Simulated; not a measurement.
# NiCl2: single-point calculation (part 1 of 2)

System: NiCl2 (3 atoms in the cell).
Method: DFT, PBE, plane waves, PAW, Ueff = 7.2 eV on Ni d, spin-polarised.

The structure derives from an entry of the Crystallography Open Database. Figures and captions count atoms from 1; the log counts them from 0 in places.

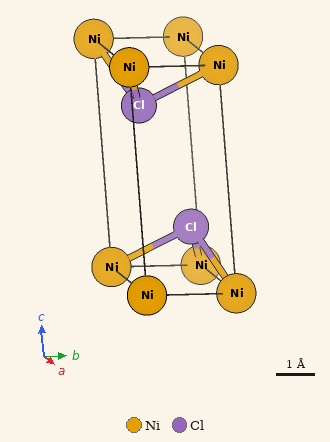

Fig. 1: The structure (ball-and-stick view of the reduced cell, seen slightly off an axis). An atom can appear more than once, as a periodic image. Near neighbours in the periodic cell (some may lie outside the picture): Ni has 6 Cl at 2.43 Å; Cl has 3 Ni at 2.43 Å.

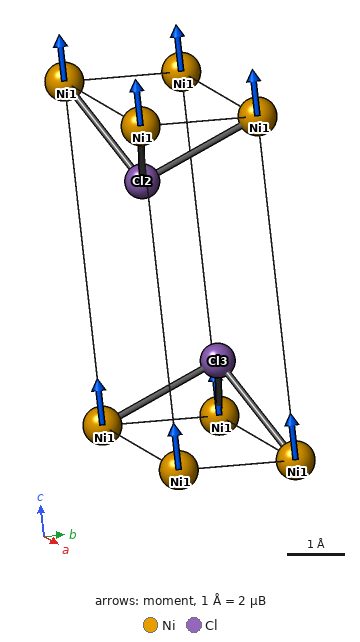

Fig. 2: Magnetic moments of the sites as blue arrows (ball-and-stick view of the reduced cell, seen slightly off an axis; atoms are numbered from 1 in the order of the input); small moments hardly show. The run is collinear, so the axis drawn is arbitrary. Site moments: Ni1 (1.72 μB); Cl2, Cl3 (0.10 μB). They are counted near the atoms and needn't add up to the moment of the cell.

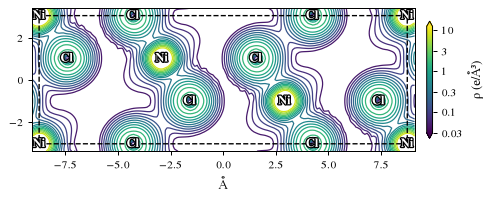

Fig. 3: Valence pseudo-density on the (110) plane of the conventional cell. Atoms in the plane: Ni and Cl. Ni–Cl (2.43 Å): ρ at the midpoint is about 0.4 e/Å³, with its minimum of 0.34 e/Å³ about 1.1 Å from Ni. Away from the nuclei the density in this plane falls to 0.005 e/Å³ at its lowest. In a PAW calculation such maps are meaningful between the atoms, not at the nuclei.

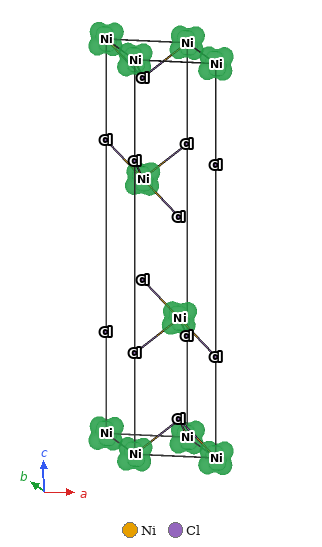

Fig. 4: Isosurfaces of the magnetisation density (up minus down) at +0.2 (green) and −0.2 e/Å³ (red), seen slightly off an axis. Sticks mark near contacts. The outline is the cell set on symmetry axes. The cell of the calculation (3 atoms) carries 2.0 μB net. Only one sign reaches the isovalue.

These pictures come from the run below.

The input
```yaml
crystal:
  lattice:
    - [3.042678186731, -1.756727888953, 0.002182149402425]
    - [3.042678186731, 1.756727888953, 0.002182149402425]
    - [-2.033823283613, 0.0, 5.825450926324]
  atoms:
    - { symbol: Ni, position: [4.240807155275e-20, 4.240807155275e-20, 1.000095778486e-19], spin: 2.0 }
    - { symbol: Cl, position: [0.2564279455994, 0.2564279455994, 0.7694140057174] }
    - { symbol: Cl, position: [0.7435720544006, 0.7435720544006, 0.2305859942826] }
basis:
  ecutwfc: "36.7 Ry"
  ecutrho_ratio: 4
kpoints:
  mp_grid: { grid: [8, 8, 4] }
hamiltonian:
  xc: pbe
  hubbard: { sites: [{ species: Ni, l: d, u_eff: 7.2 }] }
scf:
  occupations: { method: gaussian, width: 0.05 }
  mixing: { algorithm: anderson, beta: 0.5, ndim: 4 }
output:
  forces: true
  stress: true
  write_density: true
  write_potential: true
  elf: true
  volumetric_format: npy
magnetization:
  spin_polarized: true
```

Launched with:
```bash
dft run input.yaml --threads 4 --pin off --max-ram 9216MiB --backend cpu --events-out ev --progress --plain --runs-dir out
```

Log
```
Ni: projections on atomic orbitals take those of the free atom [Ne] 3s2 3p6 3d8 4s2, of charge +0.00 (hamiltonian.pseudopotentials.projection_atoms); the dataset's partial waves leave at most 1.6e-6 of an orbital's norm unspanned inside its sphere
Cl: projections on atomic orbitals take those of the free atom [Ne] 3s2 3p5, of charge +0.00 (hamiltonian.pseudopotentials.projection_atoms); the dataset's partial waves leave at most 2.1e-7 of an orbital's norm unspanned inside its sphere
Engine: dft, x86_64-unknown-linux-gnu
Pseudopotentials: kind: paw
Pseudopotential: Ni, paw, valence charge 18, recommended cutoff 420 eV (normal), Ni.paw
Pseudopotential: Cl, paw, valence charge 7, recommended cutoff 420 eV (normal), Cl.paw
Functional definition: PBE
  parameter kappa = 0.804
  parameter beta = 0.06672455060314922
  exchange = pbe_x(kappa = kappa, mu = beta*pi^2/3)
  correlation = pbe_c(beta = beta)
Crystal: 3 atoms, lattice volume = 62.291 Å³
Basis set: ecut = 499.3289376138798 eV, 1551 PW (Γ), exchange–correlation on 54×54×90 points (8 copies of the dense FFT grid, shifted against one another)
Bands: 21, of which v1, the nominal top of the filled ones, is band 16 counted from 1 (15 counted from 0)
Symmetry: 4 space group operations
Space group: C2/m (ITA 12), of the structure as read, at distance tolerance 4.0e-5 Å
Magnetic group: BNS 12.58 (UNI 65), of the structure as read, at distance tolerance 4.0e-5 Å
k-points: 78 of 256
Non-local potential: Ni, projectors of the file, l = 0: 3, l = 1: 2, l = 2: 3, l = 3: 1
Non-local potential: Cl, projectors of the file, l = 0: 2, l = 1: 2, l = 2: 2
PAW form: soft (Blöchl's): semilocal exchange-correlation on the pseudo side does not see the compensation charge
PAW one-centre angular grid: Ni, 590 points (default); XC on 64 Gauss nodes
PAW one-centre angular grid: Cl, 110 points (default); XC on 64 Gauss nodes
Initial density: superposition of atomic densities (chi_scale 0.1, normalization cell, long waves kept (reshape's long-wave potential 0.25 eV rms))
Starting moments: Σ|m| = 2 μB on 1 of 3 sites
Initial wavefunctions: pseudopotential atomic-orbital guess
Functional: x = pbe(κ = 0.804, μ = 0.2195149727645171), c = pbe(β = 0.06672455060314922)
SCF iter   1: F=—  HF=-8008.312206 eV  |F-HF|=—  |Δ(HF+E_count)|=         —  Δρ=2.76e-1 (↑6.11e-2 ↓2.76e-1)  dr2=6.81e1  dr2_m=7.05e0  M=0.420 μB ∫|m|=0.435 μB  β_m=0.50  ethr=3.10e-3  ⟨swp⟩=5.7  Hψ=15042  notcnv=0
preconditioner: auto → Kerker (q_TF=auto, 2.442 Å⁻¹)  [metal: Δε(μ)=0.002 eV  Ē_g=13.512 eV  σ=0.050 eV  W_gap=0.02  n_scr=16 (ndim 4)  ℏωp=23.0 eV  f_vac=0.092  D(μ)=5.61/eV (n_scr^D=60)]
spin=Collinear: Kerker preconditioning applied to the charge; magnetization (m = ρ↑ − ρ↓) channel mixes plain (no charge-response kernel on spin).
SCF iter   2: F=—  HF=-8001.317780 eV  |F-HF|=—  |Δ(HF+E_count)|=    6.99e0  Δρ=1.52e-1 (↑7.69e-2 ↓1.52e-1)  dr2=1.35e1  dr2_m=1.17e0  M=2.000 μB ∫|m|=2.021 μB  β_m=1.00  ethr=3.10e-3  ⟨swp⟩=4.3  Hψ=11591  notcnv=0  defer=52  κ⁻¹=1.0e0(r=1)
preconditioner: auto → Resta (q_TF=auto, 2.442 Å⁻¹)  ε∞=5.2  [insulator: Δε(μ)=0.665 eV  Ē_g=11.255 eV  σ=0.050 eV  W_gap=1.00  n_scr=16 (ndim 4)  ℏωp=23.0 eV  f_vac=0.047  D(μ)=0.00/eV (n_scr^D=0)  ε∞_Penn≈5.2]
spin=Collinear: Resta preconditioning applied to the charge; magnetization (m = ρ↑ − ρ↓) channel mixes plain (no charge-response kernel on spin).
SCF iter   3: F=—  HF=-7998.088277 eV  |F-HF|=—  |Δ(HF+E_count)|=    3.23e0  Δρ=1.98e-2 (↑1.75e-2 ↓1.98e-2)  dr2=6.78e-1  dr2_m=5.12e-2  M=2.000 μB ∫|m|=2.030 μB  β_m=0.50  ethr=3.10e-3  ⟨swp⟩=3.9  Hψ=9987  notcnv=0  defer=141  κ⁻¹=3.4e-2(r=2)
SCF iter   4: F=—  HF=-7998.686764 eV  |F-HF|=—  |Δ(HF+E_count)|=   5.98e-1  Δρ=2.47e-2 (↑6.49e-3 ↓2.47e-2)  dr2=3.11e-1  dr2_m=6.68e-2  M=2.000 μB ∫|m|=2.041 μB  β_m=1.00  ethr=2.12e-3  ⟨swp⟩=3.2  Hψ=7242  notcnv=0  defer=141  κ⁻¹=6.2e-4(r=3)
SCF iter   5: F=—  HF=-7999.073747 eV  |F-HF|=—  |Δ(HF+E_count)|=   3.87e-1  Δρ=1.62e-2 (↑4.96e-3 ↓1.62e-2)  dr2=2.21e-1  dr2_m=1.92e-2  M=2.000 μB ∫|m|=2.041 μB  β_m=1.00  ethr=9.72e-4  ⟨swp⟩=2.8  Hψ=6036  notcnv=0  defer=141  κ⁻¹=2.4e-3(r=3)
SCF iter   6: F=—  HF=-7999.206576 eV  |F-HF|=—  |Δ(HF+E_count)|=   1.33e-1  Δρ=6.87e-3 (↑2.94e-3 ↓6.87e-3)  dr2=5.82e-2  dr2_m=2.64e-3  M=2.000 μB ∫|m|=2.035 μB  β_m=1.00  ethr=6.91e-4  ⟨swp⟩=2.3  Hψ=5902  notcnv=0  defer=141  κ⁻¹=3.1e-3(r=3)
SCF iter   7: F=—  HF=-7999.257401 eV  |F-HF|=—  |Δ(HF+E_count)|=   5.08e-2  Δρ=1.48e-3 (↑1.38e-3 ↓1.48e-3)  dr2=2.42e-3  dr2_m=2.52e-4  M=2.000 μB ∫|m|=2.031 μB  β_m=2.00  ethr=1.82e-4  ⟨swp⟩=2.8  Hψ=6043  notcnv=0  defer=142
Mixer restart at iter 7: flushing history
spin-set hold released at iteration 7 (site moments contracting): the magnetisation degrees of freedom join the quasi-Newton model from the next iteration; the mixer history was flushed
SCF iter   8: F=—  HF=-7999.277924 eV  |F-HF|=—  |Δ(HF+E_count)|=   2.05e-2  Δρ=1.36e-3 (↑8.55e-4 ↓1.36e-3)  dr2=2.91e-3  dr2_m=8.87e-5  M=2.000 μB ∫|m|=2.030 μB  β_m=2.00  ethr=7.57e-6  ⟨swp⟩=2.1  Hψ=5923  notcnv=0  defer=141  κ⁻¹=1.0e0(r=1)
SCF iter   9: F=—  HF=-7999.291235 eV  |F-HF|=—  |Δ(HF+E_count)|=   1.33e-2  Δρ=8.76e-4 (↑8.76e-4 ↓5.11e-4)  dr2=9.58e-4  dr2_m=1.46e-4  M=2.000 μB ∫|m|=2.029 μB  β_m=2.00  ethr=7.57e-6  ⟨swp⟩=2.2  Hψ=6264  notcnv=0  defer=141  κ⁻¹=1.2e-2(r=2)
SCF iter  10: F=—  HF=-7999.290680 eV  |F-HF|=—  |Δ(HF+E_count)|=   5.54e-4  Δρ=7.28e-4 (↑7.16e-4 ↓7.28e-4)  dr2=8.60e-5  dr2_m=2.48e-4  M=2.000 μB ∫|m|=2.028 μB  β_m=2.00  ethr=2.99e-6  ⟨swp⟩=2.0  Hψ=6675  notcnv=0  defer=141  κ⁻¹=6.5e-3(r=3)
SCF iter  11: F=—  HF=-7999.291338 eV  |F-HF|=—  |Δ(HF+E_count)|=   6.58e-4  Δρ=2.74e-4 (↑1.43e-4 ↓2.74e-4)  dr2=7.01e-5  dr2_m=7.39e-6  M=2.000 μB ∫|m|=2.029 μB  β_m=2.00  ethr=2.69e-7  ⟨swp⟩=2.0  Hψ=5787  notcnv=0  defer=141  κ⁻¹=2.1e-2(r=3)
SCF iter  12: F=—  HF=-7999.291360 eV  |F-HF|=—  |Δ(HF+E_count)|=   2.17e-5  Δρ=2.26e-4 (↑1.68e-4 ↓2.26e-4)  dr2=2.34e-5  dr2_m=8.69e-6  M=2.000 μB ∫|m|=2.029 μB  β_m=2.00  ethr=2.19e-7  ⟨swp⟩=2.1  Hψ=4705  notcnv=0  defer=141  κ⁻¹=2.2e-2(r=3)
SCF iter  13: F=—  HF=-7999.291381 eV  |F-HF|=—  |Δ(HF+E_count)|=   2.15e-5  Δρ=1.35e-4 (↑1.35e-4 ↓1.25e-4)  dr2=1.53e-5  dr2_m=7.71e-7  M=2.000 μB ∫|m|=2.029 μB  β_m=2.00  ethr=7.31e-8  ⟨swp⟩=2.3  Hψ=4971  notcnv=0  defer=141  κ⁻¹=4.5e-2(r=3)
SCF iter  14: F=—  HF=-7999.291396 eV  |F-HF|=—  |Δ(HF+E_count)|=   1.51e-5  Δρ=1.08e-4 (↑1.08e-4 ↓9.05e-5)  dr2=4.31e-6  dr2_m=1.68e-6  M=2.000 μB ∫|m|=2.029 μB  β_m=2.00  ethr=4.77e-8  ⟨swp⟩=2.8  Hψ=5567  notcnv=0  defer=141  κ⁻¹=6.1e-2(r=3)
SCF iter  15: F=—  HF=-7999.291419 eV  |F-HF|=—  |Δ(HF+E_count)|=   2.27e-5  Δρ=1.12e-4 (↑4.34e-5 ↓1.12e-4)  dr2=1.76e-6  dr2_m=2.48e-6  M=2.000 μB ∫|m|=2.029 μB  β_m=2.00  ethr=1.35e-8  ⟨swp⟩=2.0  Hψ=5627  notcnv=0  defer=141  κ⁻¹=3.4e-2(r=3)
SCF iter  16: F=—  HF=-7999.291423 eV  |F-HF|=—  |Δ(HF+E_count)|=   3.95e-6  Δρ=5.34e-5 (↑5.34e-5 ↓4.70e-5)  dr2=1.34e-6  dr2_m=9.07e-8  M=2.000 μB ∫|m|=2.029 μB  β_m=2.00  ethr=5.49e-9  ⟨swp⟩=2.0  Hψ=5597  notcnv=0  defer=141  κ⁻¹=7.5e-2(r=3)
SCF iter  17: F=—  HF=-7999.291436 eV  |F-HF|=—  |Δ(HF+E_count)|=   1.31e-5  Δρ=4.82e-5 (↑4.82e-5 ↓4.24e-5)  dr2=2.38e-6  dr2_m=2.34e-7  M=2.000 μB ∫|m|=2.029 μB  β_m=2.00  ethr=4.18e-9  ⟨swp⟩=2.0  Hψ=5631  notcnv=0  defer=141  κ⁻¹=1.0e-2(r=3)
SCF iter  18: F=—  HF=-7999.291436 eV  |F-HF|=—  |Δ(HF+E_count)|=   5.19e-7  Δρ=3.89e-5 (↑2.74e-5 ↓3.89e-5)  dr2=1.21e-6  dr2_m=1.63e-7  M=2.000 μB ∫|m|=2.029 μB  β_m=2.00  ethr=4.18e-9  ⟨swp⟩=1.0  Hψ=3216  notcnv=0  defer=141  κ⁻¹=2.8e-2(r=3)
SCF iter  19: F=—  HF=-7999.291437 eV  |F-HF|=—  |Δ(HF+E_count)|=   7.49e-7  Δρ=2.14e-5 (↑2.14e-5 ↓1.07e-5)  dr2=3.10e-7  dr2_m=5.76e-8  M=2.000 μB ∫|m|=2.029 μB  β_m=2.00  ethr=3.78e-9  ⟨swp⟩=2.8  Hψ=5879  notcnv=0  defer=141  κ⁻¹=1.1e-2(r=3)
iter 20 met the thresholds in force, and the SCF goes on: an eigenvalue changes by 0.17 meV, over its tolerance of 0.06 meV (output.eigenvalues, Limitations)
SCF iter  20: F=-7999.291437 eV  HF=-7999.291437 eV  |F-HF|=1.31e-8  |Δ(HF+E_count)|=   1.03e-7  Δρ=3.04e-6 (↑2.18e-6 ↓3.04e-6)  dr2=7.95e-9  dr2_m=1.14e-9  M=2.000 μB ∫|m|=2.029 μB  β_m=2.00  ethr=3.13e-10  ⟨swp⟩=9.7  Hψ=24906  notcnv=0  κ⁻¹=1.7e-3(r=3)
SCF iter  21: F=-7999.291437 eV  HF=-7999.291437 eV  |F-HF|=5.18e-9  |Δ(HF+E_count)|=   1.09e-8  Δρ=2.22e-6 (↑2.22e-6 ↓1.84e-6)  dr2=2.57e-9  dr2_m=1.29e-9  M=2.000 μB ∫|m|=2.029 μB  ethr=2.48e-11  ⟨swp⟩=5.0  Hψ=18973  notcnv=0
SCF 1 converged in 21 iterations: F = -7999.291437 eV  dr2 = 2.57e-9
  greatest PAW one-centre occupation: 1.002 electrons in one spin orbital (limit 2), on the Ni atom at site 0 (counted from 0), in its partial waves of l = 1
Symmetry: 2 space group operations
```

Timing: the run behind this (3 atoms in its input) took 55 s on 4 threads of Intel Xeon at 2.5 GHz (Skylake/Cascade Lake), with a peak memory of 1.3 GiB. The host was shared with other jobs. The program was a development build.
